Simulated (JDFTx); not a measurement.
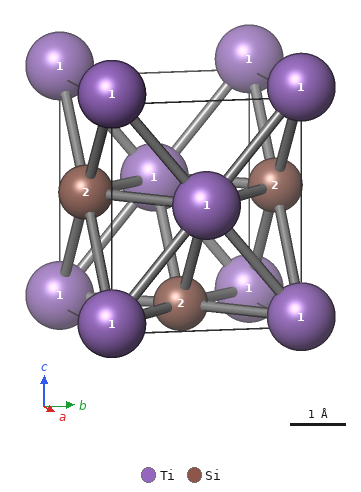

**Figure 1.** The structure as given in the input (ball-and-stick view of the cell 2 times as large as that of the calculation, set on its symmetry axes, seen slightly off an axis; atoms are numbered from 1 in the order of the input). An atom can appear more than once, as a periodic image.

# Geometry relaxation of TiSi (part 1 of 2)

TiSi (Amm2, 2 atoms in the cell), computed with Kohn-Sham DFT of a periodic cell, SCAN, SG15-PBE-1.2, no spin polarisation (JDFTx 1.7.0 (patched build)).

The structure derives from a Materials Project entry.

### Input
```
lattice \
    7.1789731714     0.0000000000     0.0000000000 \
    0.0000000000     3.4141625202    -3.4141625202 \
    0.0000000000     4.0430331388     4.0430331388
coords-type Cartesian
ion Ti     0.0000000000     0.0000000000     0.3625468676 1
ion Si     3.5894865857     0.0000000000     4.5012219984 1

ion-species pseudo/Ti.upf
ion-species pseudo/Si.upf
elec-cutoff 40 320
elec-ex-corr mgga-x-scan mgga-c-scan
kpoint-folding 2 3 3
elec-smearing Fermi 0.0018374661
elec-n-bands 14
electronic-SCF nIterations 100 energyDiffThreshold 1e-09
electronic-minimize nIterations 30 energyDiffThreshold 1e-7
forces-output-coords Cartesian
lattice-minimize nIterations 40 energyDiffThreshold 1e-6

dump-name run.$VAR
dump End Ecomponents EigStats BandEigs Kpoints Forces Stress ElecDensity KEdensity
```

Machine: 1 thread of AMD EPYC (Zen 5), 32 GiB of memory available, shared host.

Launch command:
```bash
jdftx -c 1 -i TiSi.in -o TiSi.out
```

### Output
```
*************** JDFTx 1.7.0 (patched build) ***************

Input parsed successfully to the following command list (including defaults):
[... the input with its defaults ...]

---------- Setting up symmetries ----------

Found 8 point-group symmetries of the bravais lattice
Found 4 space-group symmetries with basis
Applied RMS atom displacement 0 bohrs to make symmetries exact.

---------- Initializing the Grid ----------
R =
[      7.17897            0            0  ]
[            0      3.41416     -3.41416  ]
[            0      4.04303      4.04303  ]
unit cell volume = 198.191
G =
[   0.875221          0         -0  ]
[         -0   0.920165   0.777039  ]
[          0  -0.920165   0.777039  ]
Minimum fftbox size, Smin = [  60  44  44  ]
Chosen fftbox size, S = [  60  48  48  ]

---------- Initializing tighter grid for wavefunction operations ----------
R =
[      7.17897            0            0  ]
[            0      3.41416     -3.41416  ]
[            0      4.04303      4.04303  ]
unit cell volume = 198.191
G =
[   0.875221          0         -0  ]
[         -0   0.920165   0.777039  ]
[          0  -0.920165   0.777039  ]
Minimum fftbox size, Smin = [  44  32  32  ]
Chosen fftbox size, S = [  48  32  32  ]

---------- Exchange Correlation functional ----------
Initialized LibXC exchange functional 'SCAN exchange of Sun, Ruzsinszky, and Perdew'
Initialized LibXC correlation functional 'SCAN correlation of Sun, Ruzsinszky, and Perdew'

---------- Setting up pseudopotentials ----------
Width of ionic core gaussian charges (only for fluid interactions / plotting) set to 0

Reading pseudopotential file 'pseudo/Ti.upf':
  'Ti' pseudopotential, 'PBE' functional
  Generated using ONCVPSP code by D. R. Hamann
  12 valence electrons, 0 orbitals, 6 projectors, 602 radial grid points, with lMax = 2
  Core radius for overlap checks: 2.07 bohrs.

Reading pseudopotential file 'pseudo/Si.upf':
  'Si' pseudopotential, 'PBE' functional
  Generated using ONCVPSP code by D. R. Hamann
  4 valence electrons, 0 orbitals, 4 projectors, 602 radial grid points, with lMax = 1
  Core radius for overlap checks: 2.98 bohrs.

Initialized 2 species with 2 total atoms.

Folded 1 k-points by 2x3x3 to 18 k-points.

---------- Setting up k-points, bands, fillings ----------
Adding inversion symmetry to k-mesh for non-inversion-symmetric unit cell.
Reduced to 8 k-points under symmetry.
Computing the number of bands and number of electrons
Calculating initial fillings.
nElectrons:  16.000000   nBands: 14   nStates: 8

----- Setting up reduced wavefunction bases (one per k-point) -----
average nbasis = 2400.611 , ideal nbasis = 2394.792

---------- Setting up ewald sum ----------
Optimum gaussian width for ewald sums = 2.072206 bohr.
Real space sum over 1089 unit cells with max indices [  4  5  5  ]
Reciprocal space sum over 1815 terms with max indices [  7  5  5  ]

---------- Allocating electronic variables ----------
Initializing wave functions:  (No orbitals for LCAO)  bandwidth-limited random numbers

--------- Lattice Minimization ---------

Setting the auxilliary hamiltonian equal to the subspace hamiltonian.

-------- Electronic minimization -----------
Will mix electronic and kinetic density at each iteration.
	FillingsUpdate:  mu: +1.044162945  nElectrons: 16.000000
	FillingsUpdate:  mu: -0.824692781  nElectrons: 16.000000
SCF: Cycle:  0   F: -52.329217632203147   dF: -1.384e+01   |Residual|: 8.660e+00   |deigs|: 2.008e+00
	FillingsUpdate:  mu: -0.472140527  nElectrons: 16.000000
SCF: Cycle:  1   F: -49.842355480267372   dF: +2.487e+00   |Residual|: 1.117e+01   |deigs|: 7.804e-01
	FillingsUpdate:  mu: -2.170746484  nElectrons: 16.000000
SCF: Cycle:  2   F: -41.976047842962515   dF: +7.866e+00   |Residual|: 2.445e+01   |deigs|: 1.478e+00
	FillingsUpdate:  mu: -19.349734590  nElectrons: 16.000000
SCF: Cycle:  3   F: +189.236931452499647   dF: +2.312e+02   |Residual|: 8.628e+01   |deigs|: 4.883e+03
	FillingsUpdate:  mu: -0.894404618  nElectrons: 16.000000
SCF: Cycle:  4   F: +269.632870494897929   dF: +8.040e+01   |Residual|: 1.105e+02   |deigs|: 4.077e+03
	FillingsUpdate:  mu: -11.347467475  nElectrons: 16.000000
SCF: Cycle:  5   F: +253.498835996574655   dF: -1.613e+01   |Residual|: 1.091e+02   |deigs|: 4.509e+03
	FillingsUpdate:  mu: -2.092590448  nElectrons: 16.000000
SCF: Cycle:  6   F: +220.365018345267202   dF: -3.313e+01   |Residual|: 9.269e+01   |deigs|: 5.128e+03
	FillingsUpdate:  mu: -5.682220019  nElectrons: 16.000000
SCF: Cycle:  7   F: +135.455847127555046   dF: -8.491e+01   |Residual|: 4.512e+01   |deigs|: 1.694e+02
	FillingsUpdate:  mu: -0.738694787  nElectrons: 16.000000
SCF: Cycle:  8   F: +167.809750595517983   dF: +3.235e+01   |Residual|: 8.457e+01   |deigs|: 9.414e+01
	FillingsUpdate:  mu: -2.461932320  nElectrons: 16.000000
SCF: Cycle:  9   F: +275.675208614147834   dF: +1.079e+02   |Residual|: 1.069e+02   |deigs|: 7.952e+01
	FillingsUpdate:  mu: +0.259655261  nElectrons: 16.000000
SCF: Cycle: 10   F: +95.866073520031847   dF: -1.798e+02   |Residual|: 5.250e+01   |deigs|: 3.857e+01
	FillingsUpdate:  mu: +0.606258578  nElectrons: 16.000000
SCF: Cycle: 11   F: -55.451929847344090   dF: -1.513e+02   |Residual|: 6.652e+00   |deigs|: 7.513e+00
	FillingsUpdate:  mu: +0.520009526  nElectrons: 16.000000
SCF: Cycle: 12   F: -61.391213535288223   dF: -5.939e+00   |Residual|: 1.221e+00   |deigs|: 5.881e-01
	FillingsUpdate:  mu: +0.455521263  nElectrons: 16.000000
SCF: Cycle: 13   F: -61.324327803681868   dF: +6.689e-02   |Residual|: 1.223e+00   |deigs|: 8.081e-02
	FillingsUpdate:  mu: +0.542220391  nElectrons: 16.000000
SCF: Cycle: 14   F: -61.537639942346374   dF: -2.133e-01   |Residual|: 1.145e+00   |deigs|: 1.652e-01
	FillingsUpdate:  mu: +0.529305952  nElectrons: 16.000000
SCF: Cycle: 15   F: -61.592920440117616   dF: -5.528e-02   |Residual|: 8.241e-01   |deigs|: 1.680e-02
	FillingsUpdate:  mu: +0.501833649  nElectrons: 16.000000
SCF: Cycle: 16   F: -61.682408088604127   dF: -8.949e-02   |Residual|: 2.515e-01   |deigs|: 5.076e-02
	FillingsUpdate:  mu: +0.501748097  nElectrons: 16.000000
SCF: Cycle: 17   F: -61.682766797062897   dF: -3.587e-04   |Residual|: 2.359e-01   |deigs|: 1.133e-03
	FillingsUpdate:  mu: +0.502510283  nElectrons: 16.000000
SCF: Cycle: 18   F: -61.682896747341061   dF: -1.300e-04   |Residual|: 2.007e-01   |deigs|: 1.272e-03
	FillingsUpdate:  mu: +0.506040084  nElectrons: 16.000000
SCF: Cycle: 19   F: -61.682349720696941   dF: +5.470e-04   |Residual|: 2.057e-01   |deigs|: 4.548e-03
	FillingsUpdate:  mu: +0.503182195  nElectrons: 16.000000
SCF: Cycle: 20   F: -61.683172443923652   dF: -8.227e-04   |Residual|: 1.675e-01   |deigs|: 3.781e-03
	FillingsUpdate:  mu: +0.502163887  nElectrons: 16.000000
SCF: Cycle: 21   F: -61.683465401806750   dF: -2.930e-04   |Residual|: 8.810e-02   |deigs|: 1.550e-03
	FillingsUpdate:  mu: +0.501641177  nElectrons: 16.000000
SCF: Cycle: 22   F: -61.683734887569749   dF: -2.695e-04   |Residual|: 1.691e-02   |deigs|: 5.550e-04
	FillingsUpdate:  mu: +0.501114634  nElectrons: 16.000000
SCF: Cycle: 23   F: -61.683864688695778   dF: -1.298e-04   |Residual|: 5.410e-03   |deigs|: 9.003e-04
	FillingsUpdate:  mu: +0.501282180  nElectrons: 16.000000
SCF: Cycle: 24   F: -61.683887790530356   dF: -2.310e-05   |Residual|: 2.554e-03   |deigs|: 1.223e-04
	FillingsUpdate:  mu: +0.501399051  nElectrons: 16.000000
SCF: Cycle: 25   F: -61.683890419629726   dF: -2.629e-06   |Residual|: 8.889e-04   |deigs|: 1.350e-04
	FillingsUpdate:  mu: +0.501431964  nElectrons: 16.000000
SCF: Cycle: 26   F: -61.683890887239336   dF: -4.676e-07   |Residual|: 3.074e-04   |deigs|: 4.174e-05
	FillingsUpdate:  mu: +0.501433808  nElectrons: 16.000000
SCF: Cycle: 27   F: -61.683890988573417   dF: -1.013e-07   |Residual|: 1.091e-04   |deigs|: 2.055e-05
	FillingsUpdate:  mu: +0.501433898  nElectrons: 16.000000
SCF: Cycle: 28   F: -61.683891011712426   dF: -2.314e-08   |Residual|: 8.207e-05   |deigs|: 4.385e-06
	FillingsUpdate:  mu: +0.501436153  nElectrons: 16.000000
SCF: Cycle: 29   F: -61.683891018419644   dF: -6.707e-09   |Residual|: 3.580e-05   |deigs|: 5.346e-06
	FillingsUpdate:  mu: +0.501436847  nElectrons: 16.000000
SCF: Cycle: 30   F: -61.683891020450154   dF: -2.031e-09   |Residual|: 9.407e-06   |deigs|: 5.631e-06
	FillingsUpdate:  mu: +0.501436528  nElectrons: 16.000000
SCF: Cycle: 31   F: -61.683891020761664   dF: -3.115e-10   |Residual|: 6.148e-06   |deigs|: 5.905e-06
	FillingsUpdate:  mu: +0.501436719  nElectrons: 16.000000
SCF: Cycle: 32   F: -61.683891020883379   dF: -1.217e-10   |Residual|: 2.508e-06   |deigs|: 6.232e-06
SCF: Converged (|Delta E|<1.000000e-09 for 2 iters).

Setting wave functions to eigenvectors of Hamiltonian
# Lattice vectors:
R =
[      7.17897            0            0  ]
[            0      3.41416     -3.41416  ]
[            0      4.04303      4.04303  ]
unit cell volume = 198.191

# Strain tensor in Cartesian coordinates:
[            0            0            0  ]
[            0            0            0  ]
[            0            0            0  ]

# Stress tensor in Cartesian coordinates [Eh/a0^3]:
[ -0.000135846            0            0  ]
[            0 -8.46895e-05            0  ]
[            0            0  0.000547452  ]

# Ionic positions in cartesian coordinates:
ion Ti   0.000000000000000   0.000000000000000   0.362546867600000 1
ion Si   3.589486585700000   0.000000000000000   4.501221998400000 1

# Forces in Cartesian coordinates:
force Ti   0.000000000000000   0.000000000000000   0.000544173435066 1
force Si   0.000000000000000  -0.000000000000000  -0.001095427946494 1

# Energy components:
   Eewald =      -44.9942790996297006
       EH =       14.3426763264803707
     Eloc =      -41.4590861346083770
      Enl =       -4.6081210994629904
      Exc =       -8.4367777487617790
       KE =       23.4720915418135903
-------------------------------------
     Etot =      -61.6834962141688905
       TS =        0.0003948067144885
-------------------------------------
        F =      -61.6838910208833795

LatticeMinimize: Iter:   0  F: -61.683891020883379  |grad|_K:  1.942e-02

-------- Electronic minimization -----------
Will mix electronic and kinetic density at each iteration.
	FillingsUpdate:  mu: +0.501436719  nElectrons: 16.000000
	FillingsUpdate:  mu: +0.503784137  nElectrons: 16.000000
SCF: Cycle:  0   F: -61.684232409346663   dF: -3.110e-04   |Residual|: 3.037e-02   |deigs|: 3.238e-05
	FillingsUpdate:  mu: +0.502777892  nElectrons: 16.000000
SCF: Cycle:  1   F: -61.684259022323552   dF: -2.661e-05   |Residual|: 1.108e-02   |deigs|: 1.081e-03
	FillingsUpdate:  mu: +0.502545568  nElectrons: 16.000000
SCF: Cycle:  2   F: -61.684263533323090   dF: -4.511e-06   |Residual|: 2.152e-03   |deigs|: 2.188e-04
	FillingsUpdate:  mu: +0.502535773  nElectrons: 16.000000
SCF: Cycle:  3   F: -61.684263887710365   dF: -3.544e-07   |Residual|: 1.013e-03   |deigs|: 4.181e-05
	FillingsUpdate:  mu: +0.502536498  nElectrons: 16.000000
SCF: Cycle:  4   F: -61.684263987384909   dF: -9.967e-08   |Residual|: 2.823e-04   |deigs|: 2.490e-05
	FillingsUpdate:  mu: +0.502534334  nElectrons: 16.000000
SCF: Cycle:  5   F: -61.684264013177561   dF: -2.579e-08   |Residual|: 1.079e-04   |deigs|: 1.439e-05
	FillingsUpdate:  mu: +0.502539636  nElectrons: 16.000000
SCF: Cycle:  6   F: -61.684264025536407   dF: -1.236e-08   |Residual|: 4.318e-05   |deigs|: 3.846e-05
	FillingsUpdate:  mu: +0.502539668  nElectrons: 16.000000
SCF: Cycle:  7   F: -61.684264027210254   dF: -1.674e-09   |Residual|: 1.787e-05   |deigs|: 4.564e-05
	FillingsUpdate:  mu: +0.502539771  nElectrons: 16.000000
SCF: Cycle:  8   F: -61.684264027878356   dF: -6.681e-10   |Residual|: 1.344e-05   |deigs|: 2.729e-05
	FillingsUpdate:  mu: +0.502540403  nElectrons: 16.000000
SCF: Cycle:  9   F: -61.684264027965639   dF: -8.728e-11   |Residual|: 4.538e-06   |deigs|: 3.055e-05
SCF: Converged (|Delta E|<1.000000e-09 for 2 iters).

Setting wave functions to eigenvectors of Hamiltonian
LatticeMinimize: 	Wolfe criterion not satisfied: alpha: 1  (E-E0)/|gdotd0|: -0.9887  gdotd/gdotd0: 0.972404 (taking cubic step)

-------- Electronic minimization -----------
Will mix electronic and kinetic density at each iteration.
	FillingsUpdate:  mu: +0.502540403  nElectrons: 16.000000
	FillingsUpdate:  mu: +0.507119745  nElectrons: 16.000000
SCF: Cycle:  0   F: -61.684846586673586   dF: -1.240e-03   |Residual|: 6.129e-02   |deigs|: 1.326e-04
	FillingsUpdate:  mu: +0.504999146  nElectrons: 16.000000
SCF: Cycle:  1   F: -61.684952874672476   dF: -1.063e-04   |Residual|: 2.244e-02   |deigs|: 2.190e-03
	FillingsUpdate:  mu: +0.504477393  nElectrons: 16.000000
SCF: Cycle:  2   F: -61.684968198870024   dF: -1.532e-05   |Residual|: 4.310e-03   |deigs|: 4.737e-04
	FillingsUpdate:  mu: +0.504440372  nElectrons: 16.000000
SCF: Cycle:  3   F: -61.684969392549228   dF: -1.194e-06   |Residual|: 1.911e-03   |deigs|: 8.456e-05
	FillingsUpdate:  mu: +0.504414541  nElectrons: 16.000000
SCF: Cycle:  4   F: -61.684969631304575   dF: -2.388e-07   |Residual|: 5.111e-04   |deigs|: 2.919e-05
	FillingsUpdate:  mu: +0.504438278  nElectrons: 16.000000
SCF: Cycle:  5   F: -61.684969718657143   dF: -8.735e-08   |Residual|: 2.928e-04   |deigs|: 1.564e-04
	FillingsUpdate:  mu: +0.504430550  nElectrons: 16.000000
SCF: Cycle:  6   F: -61.684969753832732   dF: -3.518e-08   |Residual|: 9.556e-05   |deigs|: 1.586e-04
	FillingsUpdate:  mu: +0.504436633  nElectrons: 16.000000
SCF: Cycle:  7   F: -61.684969762270143   dF: -8.437e-09   |Residual|: 2.542e-05   |deigs|: 2.149e-05
	FillingsUpdate:  mu: +0.504437370  nElectrons: 16.000000
SCF: Cycle:  8   F: -61.684969765821826   dF: -3.552e-09   |Residual|: 3.169e-05   |deigs|: 4.986e-05
	FillingsUpdate:  mu: +0.504437239  nElectrons: 16.000000
SCF: Cycle:  9   F: -61.684969766163917   dF: -3.421e-10   |Residual|: 3.877e-05   |deigs|: 7.940e-05
	FillingsUpdate:  mu: +0.504437121  nElectrons: 16.000000
SCF: Cycle: 10   F: -61.684969766430989   dF: -2.671e-10   |Residual|: 2.966e-05   |deigs|: 5.381e-05
SCF: Converged (|Delta E|<1.000000e-09 for 2 iters).

Setting wave functions to eigenvectors of Hamiltonian
# Lattice vectors:
R =
[      7.19604            0            0  ]
[            0      3.41922     -3.41922  ]
[            0       4.0044       4.0044  ]
unit cell volume = 197.055

# Strain tensor in Cartesian coordinates:
[   0.00237734            0            0  ]
[            0    0.0014818            0  ]
[            0            0  -0.00955513  ]

# Stress tensor in Cartesian coordinates [Eh/a0^3]:
[ -0.000116327            0            0  ]
[            0 -7.71506e-05            0  ]
[            0            0  0.000489549  ]

# Ionic positions in cartesian coordinates:
ion Ti   0.000000000000000  -0.000000000000000   0.361523785635870 1
ion Si   3.598020004066942  -0.000000000000000   4.455771115094812 1

# Forces in Cartesian coordinates:
force Ti   0.000000000000000   0.000000000000000   0.000630642317145 1
force Si   0.000000000000000   0.000000000000000  -0.001216057017653 1

# Energy components:
   Eewald =      -45.0577624819150060
       EH =       14.3344649911455377
     Eloc =      -41.3931168351137302
      Enl =       -4.6092171643878350
      Exc =       -8.4410483294245982
       KE =       23.4820219998577855
-------------------------------------
     Etot =      -61.6846578198378452
       TS =        0.0003119465931404
-------------------------------------
        F =      -61.6849697664309886

LatticeMinimize: Iter:   1  F: -61.684969766430989  |grad|_K:  1.725e-02  alpha:  3.000e+00  linmin: -9.484e-01

-------- Electronic minimization -----------
Will mix electronic and kinetic density at each iteration.
	FillingsUpdate:  mu: +0.504437121  nElectrons: 16.000000
	FillingsUpdate:  mu: +0.553197618  nElectrons: 16.000000
SCF: Cycle:  0   F: -61.670583584379308   dF: -1.787e-01   |Residual|: 7.710e-01   |deigs|: 1.838e-02
	FillingsUpdate:  mu: +0.531487320  nElectrons: 16.000000
SCF: Cycle:  1   F: -61.684822292762611   dF: -1.424e-02   |Residual|: 2.959e-01   |deigs|: 2.372e-02
	FillingsUpdate:  mu: +0.525823706  nElectrons: 16.000000
[... 11 further cycles ...]
SCF: Cycle: 13   F: -61.687317758539756   dF: -2.034e-10   |Residual|: 3.571e-06   |deigs|: 6.778e-05
	FillingsUpdate:  mu: +0.525627087  nElectrons: 16.000000
SCF: Cycle: 14   F: -61.687317758650543   dF: -1.108e-10   |Residual|: 4.118e-06   |deigs|: 4.705e-05
SCF: Converged (|Delta E|<1.000000e-09 for 2 iters).

Setting wave functions to eigenvectors of Hamiltonian
# Lattice vectors:
R =
[      7.31887            0            0  ]
[            0      3.45866     -3.45866  ]
[            0      3.71291      3.71291  ]
unit cell volume = 187.974

# Strain tensor in Cartesian coordinates:
[    0.0194872            0            0  ]
[            0    0.0130333            0  ]
[            0            0    -0.081652  ]

# Stress tensor in Cartesian coordinates [Eh/a0^3]:
[  6.06459e-05            0            0  ]
[            0 -1.36271e-05            0  ]
[            0            0 -0.000199698  ]

# Ionic positions in cartesian coordinates:
ion Ti   0.000000000000000  -0.000000000000000   0.358542333791944 1
ion Si   3.659435757790169  -0.000000000000000   4.108090306181941 1

# Forces in Cartesian coordinates:
force Ti   0.000000000000000   0.000000000000000   0.000730551765886 1
force Si   0.000000000000000   0.000000000000000  -0.001089049123875 1

# Energy components:
   Eewald =      -45.5676158296862894
       EH =       14.2756791016445579
     Eloc =      -40.8770227087416131
      Enl =       -4.6165455355095801
      Exc =       -8.4769828254881983
       KE =       23.5755554974486969
-------------------------------------
     Etot =      -61.6869323003324226
       TS =        0.0003854583181240
-------------------------------------
        F =      -61.6873177586505435

LatticeMinimize: Iter:   2  F: -61.687317758650543  |grad|_K:  6.865e-03  alpha:  1.000e+00  linmin:  8.671e-01
```
